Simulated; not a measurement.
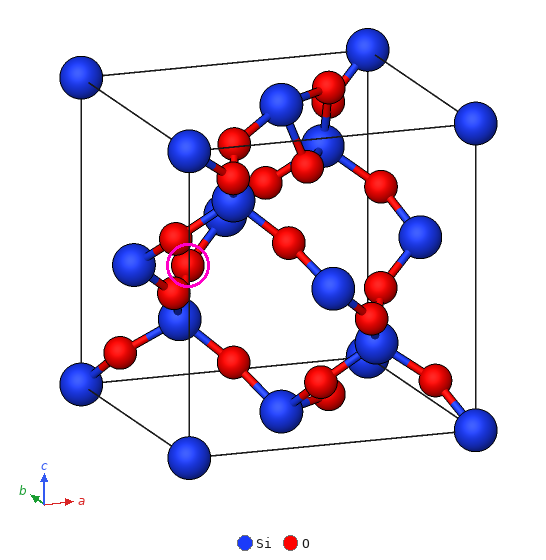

The crystal in a ball-and-stick representation, seen slightly off an axis. The edges of the simulation cell are marked.

The box has a = 7.11 Å, b = 7.11 Å, c = 7.37 Å, α = 90.00°, β = 90.00°, γ = 90.00°.

Contacts drawn as bonds: O–Si up to 2.05 Å (cut-off distances).

The composition is Si₈O₁₇.

> What is the topology of the bonding, in broad terms?

The bonds build a three-dimensional framework.

> Describe the circled atom and its bonds.

It is an oxygen atom, bonded to two Si in a bent arrangement at about 1.6 Å.

It goes back to a structure listed in the Materials Project, repeated into a supercell with a point defect put in. The atoms were relaxed in a fixed cell with DFT PBE, scalar-relativistic, plane waves, PAW.

Cost: the PBE relaxation behind this (25 atoms in its input) took 3.4 min on 4 threads of Arm Neoverse V1, with a peak memory of 0.99 GiB. The host was shared, so the time is rough. The program was a development build.
